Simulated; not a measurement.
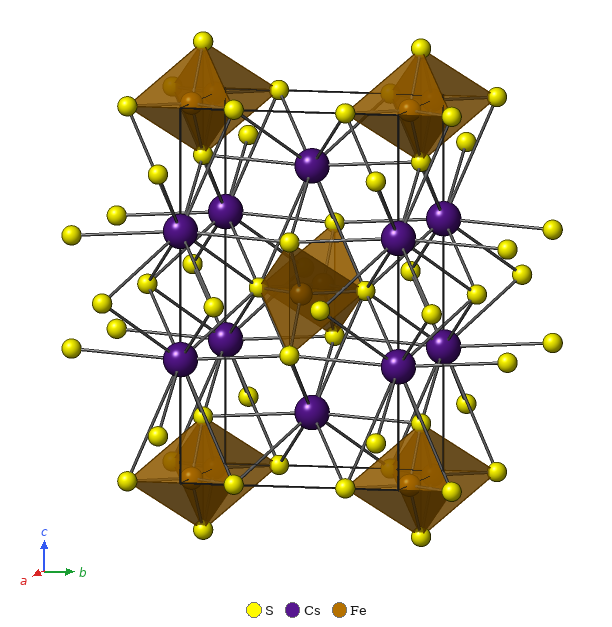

Shown here is a polyhedral view of the crystal, taken slightly off an axis. The conventional unit cell is outlined; an atom on or near a face, edge or corner is repeated at each equivalent position. Some atoms of the next cells are drawn as well. Cell: a = 5.39 Å, b = 7.09 Å, c = 11.85 Å, α = 90.00°, β = 90.00°, γ = 90.00°.

Note that this is a structure as deposited in the Crystallography Open Database, scaled to 98.2 % of the listed volume, and that it hasn't been relaxed. It was the input of a calculation with the program.

**Describe the arrangement of the atoms.**

Chemical formula CsFeS$_{2}$. The atoms follow space group Immm (No. 71); the Bravais lattice is body-centred orthorhombic. Cell content: 4 Cs, 4 Fe, 8 S, that is 4 formula units. The polyhedra are FeS4 tetrahedra; they share edges. About every Fe there are four S in a tetrahedral arrangement at about 2.2 to 2.3 Å. S takes two kinds of site: 4g with six Cs and two Fe (about 3.8 to 4.3 Å to Cs, 2.2 Å to Fe); 4j with four Cs and two Fe in a distorted octahedral arrangement (about 3.4 to 3.6 Å to Cs, 2.3 Å to Fe). Some metal-metal contacts may not be counted. With all bonds counted the structure is a three-dimensional framework. Leaving out the bonds to Cs, what remains is FeS2 chains along [100].

The calculation: unnamed code, DFT, PAW plane waves, RPBE, with a plane-wave cutoff of 420 eV, k-points about 0.18 Å⁻¹ apart, Gaussian smearing of 0.045 eV, no spin polarisation (a spin-restricted run, not always the ground state).

**Is it conducting or gapped at this level?**

No gap: in this calculation bands cross the Fermi level.

**What charge does Bader's analysis assign to each element?**

Cs +0.82 e; Fe +0.76 e; S -0.85 to -0.73 e.

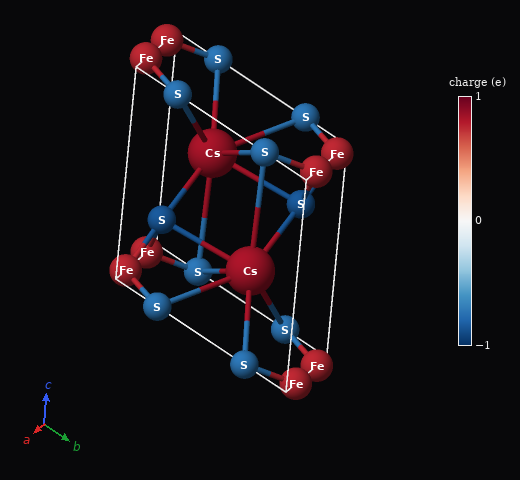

The atoms coloured by those charges. The run's cell of 8 atoms is drawn in a reduced setting, so axes and origin can differ from the first picture.

**Does the calculation find this structure at rest?**

No. The largest force is 1.47 eV/Å, on S. The pressure is -1.4 GPa, so the cell would contract. The stress isn't hydrostatic: its largest component is 2.7 GPa in size.

Run time: the run behind this (8 atoms in its input) needed 3.6 min (wall time) on 2 threads (processor not recorded). The program was a development build.
